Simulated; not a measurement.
**A series of single points on I**

System: I (1 atom in the cell).
Method: Kohn-Sham DFT of a periodic cell, r2SCAN50, built-in PAW, no spin polarisation.

The 5 runs differ only in the geometry, by an even scaling of the cell at fixed fractional positions. The structure derives from a Materials Project entry.

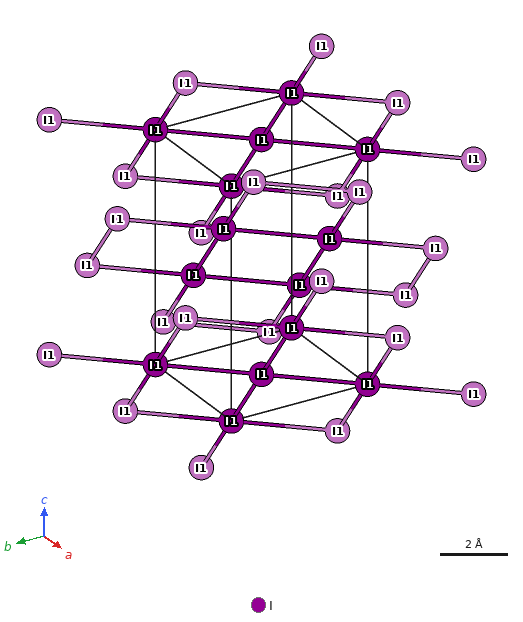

Figure 1. The structure of run 3 (ball-and-stick view of the cell 4 times as large as that of the calculation, set on its symmetry axes, seen at an oblique angle; neighbours outside the cell are drawn fainter; atoms are numbered from 1 in the order of the input).

### Input of run 3
```yaml
crystal:
  lattice:
    - [0.0, 2.3812671275, 3.935733868]
    - [2.2067640717, 0.0, 3.935733868]
    - [2.2067640717, 2.3812671275, 0.0]
  atoms:
    - { symbol: I, position: [0.0, 0.0, 0.0] }
hamiltonian:
  xc: r2scan50
  pseudopotentials: { kind: paw }
kpoints:
  mp_grid: { grid: [5, 5, 5] }
scf:
  occupations: { method: fermi_dirac, width: 0.05 }
output:
  forces: true
  stress: true
  eigenvalues: true
```

Command:
```bash
dft run input.yaml --threads 2 --pin off --max-ram 5632MiB --backend cpu --events-out ev --progress --plain --runs-dir out
```

Lattice vectors (Å) and fractional positions of run 3:
```
   0.000000    2.381267    3.935734
   2.206764    0.000000    3.935734
   2.206764    2.381267    0.000000
I   0.000000  0.000000  0.000000
```

Run 2 differs from it as follows:
```diff
-    - [0.0, 2.3812671275, 3.935733868]
-    - [2.2067640717, 0.0, 3.935733868]
-    - [2.2067640717, 2.3812671275, 0.0]
+    - [0.0, 2.3497234514, 3.8835988039]
+    - [2.1775319666, 0.0, 3.8835988039]
+    - [2.1775319666, 2.3497234514, 0.0]
```

### Results, with one run withheld

| run | volume per atom (Å³) | free energy per atom, from the lowest run given (meV) | pressure (GPa) |
| --- | --- | --- | --- |
| 1 | 38.120 | 0.00 | −0.52 |
| 2 | 39.742 | ? | ? |
| 3 | 41.364 | 35.83 | −2.82 |
| 4 | 42.175 | 51.14 | −3.23 |
| 5 | 42.986 | 68.38 | −3.58 |

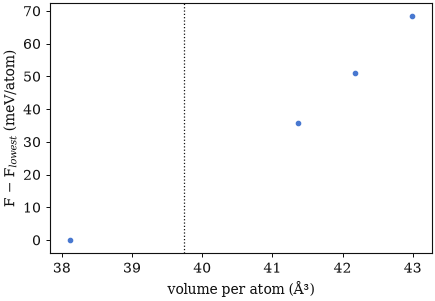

Figure 2. Free energy per atom of the runs given; the dotted line marks run 2.

Fit the runs given and predict run 2.

A quadratic polynomial in V^(−2/3) (the Birch–Murnaghan form), fitted to the 4 runs given, misses them by at most 0.03 meV per atom. With x = V^(−2/3) − 0.08398 Å⁻², it reads F = 31.188 − 12130 x + 1.1351e+06 x² (meV per atom). At run 2 it gives 12.33 meV per atom, and the run itself gives 12.12. The slope of the fit gives a pressure −dF/dV of −1.81 GPa there, and the run prints −1.82 GPa. The fit has no minimum inside this range.

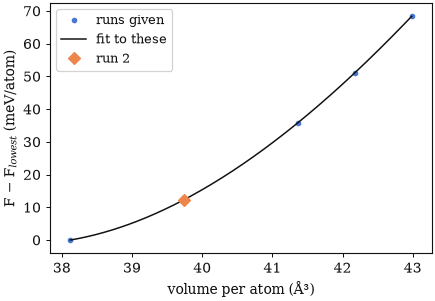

Figure 3. The fit and the withheld run.

### Output, shortened to warnings, some set-up lines, iterations and results (run 2)
```
Warning: output.stress: scf.convergence.dr2_threshold = 1e-7 eV (the SCF's general default) is looser than the 1e-10 eV advised for a printed stress (1e-10 eV for each atom of the cell: 1). What an SCF threshold leaves in a stress goes as its square root, and in the free energy as the threshold itself, and one threshold admits the most on a small cell: of the crystals measured, under no hybrid …
Warning: output.stress: scf.exx.energy_threshold = 1e-6 eV is looser than the 1e-8 eV advised for a stress under a hybrid functional (1e-8 eV for each atom of the cell: 1). Every SCF of the exchange loop can meet its threshold on dr2 while the loop round them stops early: no threshold on dr2 bounds what that leaves in the stress. Set scf.exx.energy_threshold to 1e-8 eV or tighter. The threshold …
Basis set: ecut = 500 eV, 1013 PW (Γ), exchange–correlation on 144×144×96 points (64 copies of the dense FFT grid, shifted against one another)
Symmetry: 8 space group operations
k-points: 27 of 125
Initial density: superposition of atomic densities (neutral atoms: chi_scale 0, normalization atom), corrected by the library's trained network
[...]
SCF iter   1: F=—  HF=-7527.889150 eV  |F-HF|=—  |Δ(HF+E_count)|=         —  Δρ=3.27e-3  dr2=4.44e-3  dr2_τ=4.88e-4  ethr=1.77e-3  ⟨swp⟩=10.7  Hψ=1753  notcnv=0
SCF iter   2: F=—  HF=-7527.889563 eV  |F-HF|=—  |Δ(HF+E_count)|=   4.13e-4  Δρ=1.70e-3  dr2=1.25e-3  dr2_τ=1.60e-5  ethr=2.61e-5  ⟨swp⟩=3.7  Hψ=836  notcnv=0  defer=9
SCF iter   3: F=—  HF=-7527.889219 eV  |F-HF|=—  |Δ(HF+E_count)|=   3.44e-4  Δρ=3.25e-4  dr2=5.25e-5  dr2_τ=1.00e-6  ethr=3.35e-7  ⟨swp⟩=4.1  Hψ=1534  notcnv=0  defer=3
SCF iter   4: F=—  HF=-7527.889213 eV  |F-HF|=—  |Δ(HF+E_count)|=   6.24e-6  Δρ=7.52e-5  dr2=1.71e-6  dr2_τ=3.35e-8  ethr=3.09e-7  ⟨swp⟩=3.1  Hψ=682  notcnv=0  defer=3
SCF iter   5: F=—  HF=-7527.889214 eV  |F-HF|=—  |Δ(HF+E_count)|=   8.62e-7  Δρ=1.42e-5  dr2=4.07e-8  dr2_τ=1.79e-8  ethr=1.01e-8  ⟨swp⟩=3.3  Hψ=820  notcnv=0  defer=2
[... 21 lines ...]
SCF iter   8: F=-7527.787085 eV  HF=-7527.787085 eV  |F-HF|=3.00e-10  |Δ(HF+E_count)|=   2.78e-8  Δρ=1.67e-6  dr2=6.43e-9  dr2_τ=1.71e-10  ethr=8.35e-12  ⟨swp⟩=4.1  Hψ=879  …
SCF 4 converged in 8 iterations: F = -7527.787085 eV  dr2 = 6.43e-9
SCF iter   1: F=—  HF=-7527.787085 eV  |F-HF|=—  |Δ(HF+E_count)|=         —  Δρ=3.13e-6  dr2=3.75e-9  dr2_τ=1.01e-10  ethr=1.84e-8  ⟨swp⟩=5.5  Hψ=811  notcnv=0
SCF iter   2: F=-7527.787085 eV  HF=-7527.787085 eV  |F-HF|=5.28e-11  |Δ(HF+E_count)|=   1.45e-9  Δρ=8.78e-7  dr2=8.89e-10  dr2_τ=2.13e-11  ethr=1.72e-11  ⟨swp⟩=4.0  Hψ=928  …
SCF 5 converged in 2 iterations: F = -7527.787085 eV  dr2 = 8.89e-10
  Residual-converged pass: ⟨swp⟩=2.4  Hψ=593  notcnv=0  max |occ|·‖R‖ = 2.4e-6 eV (tolerance 2.4e-6 eV)  dr2=8.89e-10  dr2_τ=2.09e-11  dr2_onsite=1.92e-10  max |Δocc| = 4.4e-14
hybrid outer 4: dexx = +4.768e-9 eV, tail = 2.46e-9 eV, Δε = 3.54e-4 eV (about 6.89e-5 eV left of the loop's levels), ΔF = 1.48e-30 eV/Å (tail 1.03e-30)
hybrid SCF converged: 4 outer / 19 inner (+7 warm-up), last move |dexx| = 4.77e-9 eV, tail = 2.46e-9 eV
Stability not checked: this state was not tested for a lower state beside it, because the functional holds exact exchange (a hybrid, or Hartree-Fock), whose exchange loop this test does not read (fock_operator; see scf.lower_state_search)
Free energy (F): -7527.787085 eV
Frozen-core exchange: fock
Harris-Foulkes:  -7527.787085 eV  (|F-HF|=5.28e-11)
Internal energy: -7527.782696 eV  (E = F + TS)
E sigma→0 (E₀):  -7527.784890 eV
Entropy (-TS):   -0.004388 eV (-4.388 meV/atom)
Fermi energy:    4.733842 eV
--- Per-component energies (eV) ---
  E_band       = -480.669334
  E_kinetic    = 187.830875
  E_local      = -1961.698029  (includes V_loc(G=0)·N_el)
  E_nonlocal   = -94.010651
  E_hartree    = 1009.322991
  E_xc         = -67.017070
  E_vxc        = -73.480404  (∫ρ·V_xc dr)
  E_exx        = -113.576863  (= α·E_x^exact, valence–valence)
  E_paw        = -4775.112590  (= ΣΔE_a)
  E_vpaw       = -333.232971  (= ΣTr[D̂ρ^β])
  E_aug_tail   = -0.000030  (compensation charges beyond the density's cutoff)
  E_vtau       = 2.429719  (kinetic-family band-sum trace: ∫τ·v_τ [+ j·A + Jᵃ·Aᵃ] dr)
  E_ewald      = -1712.953905
  E_core_change = -0.567423  (= ΣΔE_core)
  E_smearing   = -0.004388  (= −TS)
  E_closure    = 0.000000  (closes the sum)
  Σ components = -7527.787085   (vs F -7527.787085, Δ=0.00e0)
--- Forces (eV/Å), atoms counted from 1 ---
  atom   1  I      0.00000000     0.00000000     0.00000000
  max |Σ_I F_I| component: 1.58e-30 eV/Å
--- Stress (GPa, compression-positive) ---
       -3.320301       0.000000       0.000000
        0.000000      -2.091061       0.000000
        0.000000       0.000000      -0.058545
  P = ⅓ Tr σ = -1.8233 GPa (-18.233 kbar)
```

Warnings of the run: the exchange loop's threshold is looser than advised for the stress; the SCF threshold is looser than advised for the printed stress. The cell holds an odd number of electrons but the run has no spin polarisation.

Run times: 5 timed runs behind this (r2SCAN50 single point) needed 41 to 48 s of wall time each (median 46 s), on 2 threads of Arm Neoverse V1. The hosts were shared, and the program was a development build.
